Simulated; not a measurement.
**What a change does: single-point calculation on BaTiO$_{3}$**

System: BaTiO$_{3}$ (P4mm, 5 atoms in the cell).
Method of run A: Kohn-Sham DFT of a periodic cell, PBE, JTH PAW, no spin polarisation (unnamed code).

The structure derives from an entry of the Crystallography Open Database. Text and figures count atoms from 1; the logs count them from 0 in places.

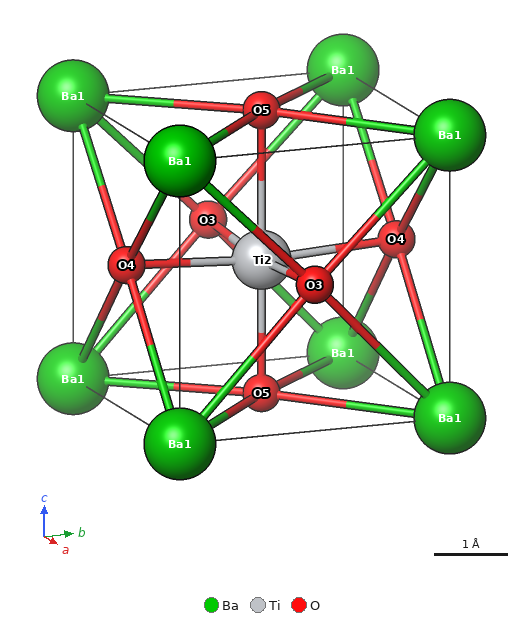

Figure 1. The structure as given in the input (ball-and-stick view of the cell of the calculation, seen slightly off an axis; atoms are numbered from 1 in the order of the input).

Input, run A:
```yaml
crystal:
  lattice:
    - [3.9998, 0.0, 0.0]
    - [0.0, 3.9998, 0.0]
    - [0.0, 0.0, 4.018]
  atoms:
    - { symbol: Ba, position: [0.0, 0.0, 0.0] }
    - { symbol: Ti, position: [0.5, 0.5, 0.49] }
    - { symbol: O, position: [0.0, 0.5, 0.517] }
    - { symbol: O, position: [0.5, 0.0, 0.517] }
    - { symbol: O, position: [0.5, 0.5, 0.019] }
hamiltonian:
  xc: pbe
  pseudopotentials: { kind: paw, source: jth }
kpoints:
  mp_grid: { grid: [7, 7, 7] }
scf:
  occupations: { method: fermi_dirac, width: 0.05 }
output:
  forces: true
  stress: true
  eigenvalues: true
  write_density: true
  write_potential: true
  elf: true
  volumetric_format: npy
```

Launched with:
```bash
dft run input.yaml --threads 2 --pin off --max-ram 5120MiB --backend cpu --events-out ev --progress --plain --runs-dir out
```

Hardware: 2 threads of AMD EPYC (Zen 3), 24 GiB of memory available, shared host.

Output, shortened to warnings, some set-up lines, iterations and results (run A):
```
Warning: [file] the checks of this Ba dataset prove no rule for summing its radial tables, as where they were carried onto another mesh than they were made on, and Gregory's rule is taken, under which a leading mesh point left out moves its sums only by what lay on the interval it spanned. That does not make them correct, and they differ from Quantum ESPRESSO's on this file; a re-export a …
Warning: [file] the checks of this Ti dataset prove no rule for summing its radial tables, as where they were carried onto another mesh than they were made on, and Gregory's rule is taken, under which a leading mesh point left out moves its sums only by what lay on the interval it spanned. That does not make them correct, and they differ from Quantum ESPRESSO's on this file; a re-export a …
Warning: [file] the checks of this O dataset prove no rule for summing its radial tables, as where they were carried onto another mesh than they were made on, and Gregory's rule is taken, under which a leading mesh point left out moves its sums only by what lay on the interval it spanned. That does not make them correct, and they differ from Quantum ESPRESSO's on this file; a re-export a fraction …
Basis set: ecut = 1380 eV, 7489 PW (Γ), exchange–correlation on 100×100×100 points (8 copies of the dense FFT grid, shifted against one another)
Symmetry: 8 space group operations
k-points: 40 of 343 (time reversal used)
Initial density: superposition of atomic densities (chi_scale 0.1, normalization cell, long waves kept (reshape's long-wave potential 0.00 eV rms))
[...]
SCF iter   1: F=—  HF=-10146.196419 eV  |F-HF|=—  |Δ(HF+E_count)|=         —  Δρ=9.26e-2  dr2=7.74e0  ethr=3.10e-3  ⟨swp⟩=5.9  Hψ=5447  notcnv=0
SCF iter   2: F=—  HF=-10144.327894 eV  |F-HF|=—  |Δ(HF+E_count)|=    1.87e0  Δρ=4.95e-2  dr2=9.97e-1  ethr=3.10e-3  ⟨swp⟩=5.0  Hψ=2746  notcnv=0  defer=40
SCF iter   3: F=—  HF=-10144.091246 eV  |F-HF|=—  |Δ(HF+E_count)|=   2.37e-1  Δρ=1.74e-2  dr2=1.83e-1  ethr=2.49e-3  ⟨swp⟩=2.3  Hψ=1522  notcnv=0  defer=40
SCF iter   4: F=—  HF=-10144.061285 eV  |F-HF|=—  |Δ(HF+E_count)|=   3.00e-2  Δρ=6.09e-3  dr2=2.00e-2  ethr=4.57e-4  ⟨swp⟩=3.1  Hψ=1597  notcnv=0  defer=39
SCF iter   5: F=—  HF=-10144.062676 eV  |F-HF|=—  |Δ(HF+E_count)|=   1.39e-3  Δρ=2.78e-3  dr2=6.09e-3  ethr=5.00e-5  ⟨swp⟩=2.4  Hψ=2141  notcnv=0  defer=34
SCF iter   6: F=—  HF=-10144.062279 eV  |F-HF|=—  |Δ(HF+E_count)|=   3.97e-4  Δρ=1.07e-3  dr2=1.05e-3  ethr=1.52e-5  ⟨swp⟩=2.2  Hψ=1521  notcnv=0  defer=34
SCF iter   7: F=—  HF=-10144.062187 eV  |F-HF|=—  |Δ(HF+E_count)|=   9.21e-5  Δρ=6.66e-4  dr2=4.08e-4  ethr=2.62e-6  ⟨swp⟩=1.0  Hψ=985  notcnv=0  defer=34
SCF iter   8: F=—  HF=-10144.062121 eV  |F-HF|=—  |Δ(HF+E_count)|=   6.54e-5  Δρ=2.01e-4  dr2=3.65e-5  ethr=1.02e-6  ⟨swp⟩=1.8  Hψ=1006  notcnv=0  defer=34
SCF iter   9: F=—  HF=-10144.062066 eV  |F-HF|=—  |Δ(HF+E_count)|=   5.55e-5  Δρ=6.94e-6  dr2=2.22e-8  ethr=2.50e-10  ⟨swp⟩=14.8  Hψ=9069  notcnv=0
SCF iter  10: F=-10144.062066 eV  HF=-10144.062066 eV  |F-HF|=6.86e-10  |Δ(HF+E_count)|=   1.66e-8  Δρ=1.45e-6  dr2=1.19e-9  ethr=5.54e-11  ⟨swp⟩=5.4  Hψ=5893  notcnv=0
SCF 1 converged in 10 iterations: F = -10144.062066 eV  dr2 = 1.19e-9
SCF converged after 10 iterations
Free energy (F): -10144.062066 eV
Harris-Foulkes:  -10144.062066 eV  (|F-HF|=6.86e-10)
Internal energy: -10144.062066 eV  (E = F + TS)
E sigma→0 (E₀):  -10144.062066 eV
Fermi energy:    11.408122 eV
--- Per-component energies (eV) ---
  E_band       = -135.507977
  E_kinetic    = 1079.770807
  E_local      = -2201.647446  (includes V_loc(G=0)·N_el)
  E_nonlocal   = 187.716805
  E_hartree    = 801.043929
  E_xc         = -595.031335
  E_vxc        = -641.583192  (∫ρ·V_xc dr)
  E_paw        = -6599.536834  (= ΣΔE_a)
  E_vpaw       = -161.852243  (= ΣTr[D̂ρ^β])
  E_aug_tail   = -0.000053  (compensation charges beyond the density's cutoff)
  E_ewald      = -2816.377938
  E_smearing   = -0.000000  (= −TS)
  E_closure    = -0.000000  (closes the sum)
  Σ components = -10144.062066   (vs F -10144.062066, Δ=0.00e0)
--- Forces (eV/Å), atoms counted from 1 ---
  atom   1  Ba     0.00000000     0.00000000     0.06605224
  atom   2  Ti    -0.00000000     0.00000000    -0.12708310
  atom   3  O     -0.00000000     0.00000000    -0.11573479
  atom   4  O     -0.00000000     0.00000000    -0.11573479
  atom   5  O      0.00000000     0.00000000     0.29249850
  max |Σ_I F_I| component: 1.93e-6 eV/Å
--- Stress (GPa, compression-positive) ---
        3.424172       0.000000       0.000000
        0.000000       3.424172       0.000000
        0.000000       0.000000       4.351996
  P = ⅓ Tr σ = 3.7334 GPa (37.334 kbar)
```

The input of run B differs as follows (lines with − go, lines with + come):
```diff
-  pseudopotentials: { kind: paw, source: jth }
+  pseudopotentials: { kind: paw }
-  mp_grid: { grid: [7, 7, 7] }
+  mp_grid: { grid: [5, 5, 5] }
```

Predict how the results change.

The total energies belong to different models, so their difference says nothing on which is more stable or more accurate. The gap on the mesh goes from 1.89 to 1.99 eV. The pressure goes from 3.73 to 2.43 GPa. The largest force goes from 0.292 to 0.317 eV/Å. The SCF takes 6 iterations against 10. The default cutoff goes from 1380 to 420 eV with the change. The irreducible k-points go from 40 to 18. The plane waves at Γ go from 7489 to 1237. The two runs start from different initial densities, which also moves the count.

Output, shortened to warnings, some set-up lines, iterations and results (run B):
```
Basis set: ecut = 420 eV, 1237 PW (Γ), exchange–correlation on 54×54×54 points (8 copies of the dense FFT grid, shifted against one another)
Symmetry: 8 space group operations
k-points: 18 of 125 (time reversal used)
Initial density: superposition of atomic densities (neutral atoms: chi_scale 0, normalization atom), corrected by the library's trained network
[...]
SCF iter   1: F=—  HF=-10159.576509 eV  |F-HF|=—  |Δ(HF+E_count)|=         —  Δρ=1.54e-3  dr2=8.92e-4  ethr=1.77e-3  ⟨swp⟩=5.9  Hψ=2208  notcnv=0
SCF iter   2: F=—  HF=-10159.576824 eV  |F-HF|=—  |Δ(HF+E_count)|=   3.15e-4  Δρ=7.51e-4  dr2=2.29e-4  ethr=2.23e-6  ⟨swp⟩=2.1  Hψ=921  notcnv=0
SCF iter   3: F=—  HF=-10159.576968 eV  |F-HF|=—  |Δ(HF+E_count)|=   1.44e-4  Δρ=1.04e-4  dr2=1.24e-5  ethr=5.73e-7  ⟨swp⟩=2.7  Hψ=698  notcnv=0
SCF iter   4: F=—  HF=-10159.576241 eV  |F-HF|=—  |Δ(HF+E_count)|=   7.27e-4  Δρ=5.40e-5  dr2=2.10e-6  ethr=3.11e-8  ⟨swp⟩=2.0  Hψ=789  notcnv=0
SCF iter   5: F=—  HF=-10159.576241 eV  |F-HF|=—  |Δ(HF+E_count)|=   7.95e-8  Δρ=1.71e-5  dr2=1.11e-7  ethr=5.24e-9  ⟨swp⟩=2.6  Hψ=766  notcnv=0
SCF iter   6: F=-10159.576241 eV  HF=-10159.576241 eV  |F-HF|=1.15e-9  |Δ(HF+E_count)|=   2.91e-8  Δρ=3.78e-6  dr2=5.76e-9  ethr=2.50e-10  ⟨swp⟩=10.8  Hψ=3364  notcnv=0
SCF 1 converged in 6 iterations: F = -10159.576241 eV  dr2 = 5.76e-9
SCF converged after 6 iterations
Free energy (F): -10159.576241 eV
Harris-Foulkes:  -10159.576241 eV  (|F-HF|=1.15e-9)
Internal energy: -10159.576241 eV  (E = F + TS)
E sigma→0 (E₀):  -10159.576241 eV
Fermi energy:    11.201679 eV
--- Per-component energies (eV) ---
  E_band       = -141.299444
  E_kinetic    = 970.193825
  E_local      = -2101.858391  (includes V_loc(G=0)·N_el)
  E_nonlocal   = 203.553196
  E_hartree    = 820.997615
  E_xc         = -491.545468
  E_vxc        = -546.243150  (∫ρ·V_xc dr)
  E_paw        = -6744.546495  (= ΣΔE_a)
  E_vpaw       = -308.948224  (= ΣTr[D̂ρ^β])
  E_aug_tail   = 0.007416  (compensation charges beyond the density's cutoff)
  E_ewald      = -2816.377938
  E_smearing   = -0.000000  (= −TS)
  E_closure    = -0.000000  (closes the sum)
  Σ components = -10159.576241   (vs F -10159.576241, Δ=0.00e0)
--- Forces (eV/Å), atoms counted from 1 ---
  atom   1  Ba     0.00000000     0.00000000     0.04126859
  atom   2  Ti    -0.00000000     0.00000000    -0.16642476
  atom   3  O     -0.00000000    -0.00000000    -0.09577006
  atom   4  O     -0.00000000     0.00000000    -0.09577006
  atom   5  O      0.00000000     0.00000000     0.31669343
  max |Σ_I F_I| component: 2.85e-6 eV/Å
--- Stress (GPa, compression-positive) ---
        2.126419       0.000000       0.000000
        0.000000       2.126419       0.000000
        0.000000       0.000000       3.026627
  P = ⅓ Tr σ = 2.4265 GPa (24.265 kbar)
```

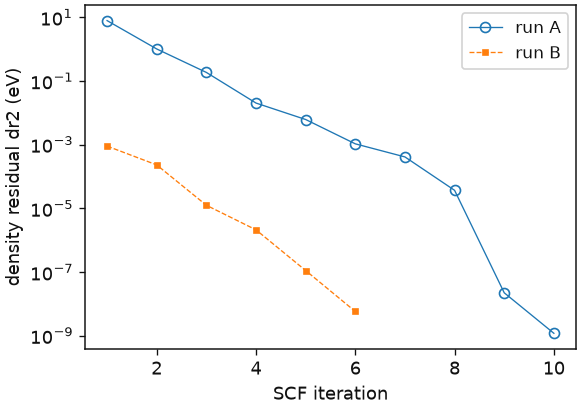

Figure 2. Convergence of the two runs: density residual dr2 against the SCF iteration. Run A takes 10 iterations in all, and run B takes 6.

The two runs side by side:

| quantity | run A | run B |
| --- | --- | --- |
| outcome | converged | converged |
| free energy per atom (eV) | −2028.8124 | −2031.9152 |
| gap on the mesh (eV) | 1.89 | 1.99 |
| pressure (GPa) | 3.73 | 2.43 |
| largest force (eV/Å) | 0.292 | 0.317 |
| SCF iterations | 10 | 6 |
| irreducible k-points | 40 | 18 |
| plane waves at Γ | 7489 | 1237 |
| wall time (shared host) | 18 s | 1.8 s |
